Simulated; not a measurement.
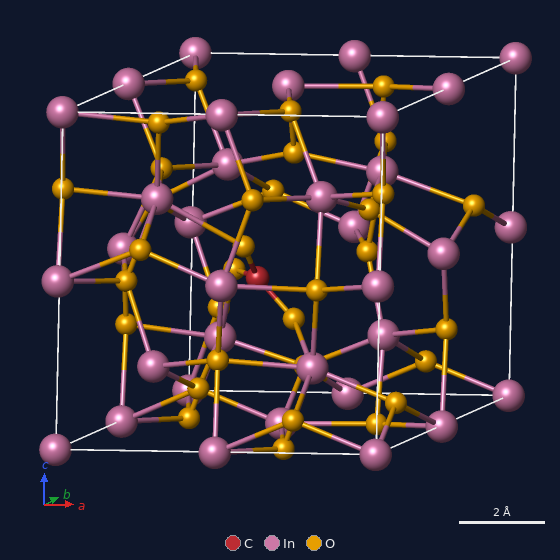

A ball-and-stick picture of a crystal structure, seen slightly off an axis. Lines trace the edges of the supercell. The host is In2O3, in a cell of 40 sites, and the cell carries a charge of +1.

> What kind of defect was put in?

Carbon on an indium site (a substitutional impurity). It is bonded to three O in a trigonal planar arrangement at about 1.3 Å.

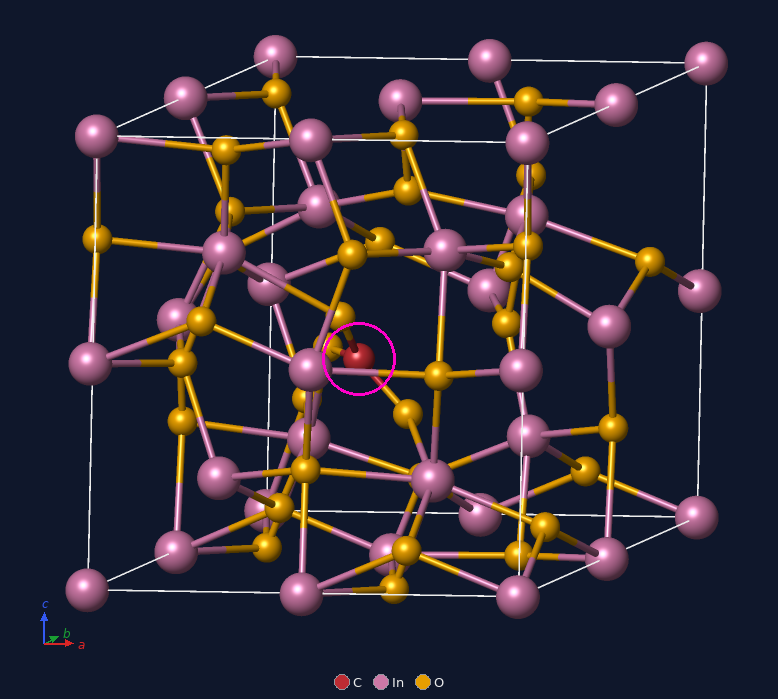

The same cell with a ring at the defect's site.

The atoms were relaxed in the host's cell with DFT PBE, scalar-relativistic, plane waves, PAW.

Time and hardware: the PBE relaxation behind this (40 atoms in its input) took 54 s on 8 threads of Arm Neoverse V1, with a peak memory of 1.4 GiB. The machine was shared, and the program was a development build.
